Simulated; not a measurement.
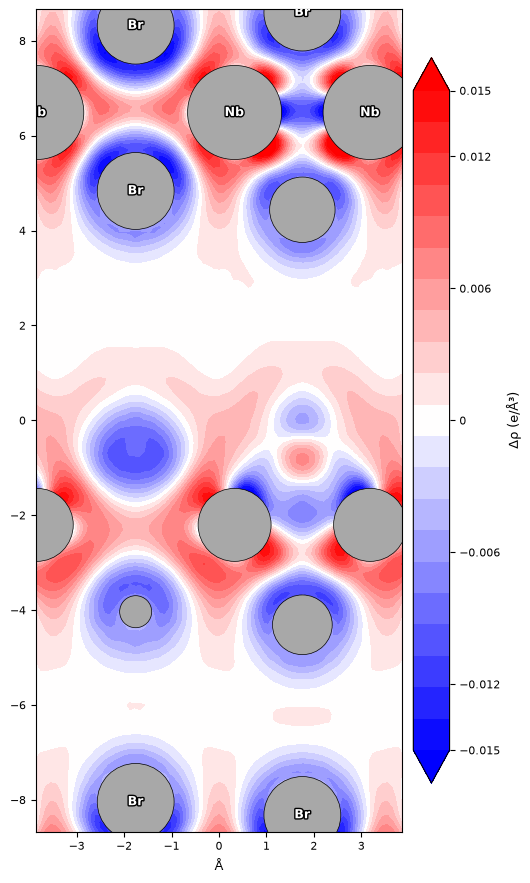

Nb₃Br₈. Difference of the valence pseudo-densities of two functionals at the same geometry, on the (111) plane of the calculation cell: PBEsol less r2SCAN.

Both computed with an electronic-structure code (plane waves, PAW), on the same k-point mesh. Grey discs cover the atomic cores.

Q: Where does the change of functional move the electrons?

A: Against r2SCAN, PBEsol gives more density around Nb (+0.007 e/Å³ on average at 1.1 Å from the nucleus), less density around Br (−0.010 e/Å³ on average at 1.0 Å from the nucleus) and a change of −0.010 e/Å³ at the midpoint of Nb–Nb.

Timing: of two timed runs behind this, the shorter needed 1.9 min of wall time and the longer 3 min, on 8 threads of Intel Xeon Platinum 8259CL (Skylake/Cascade Lake). Shared hosts; development build.
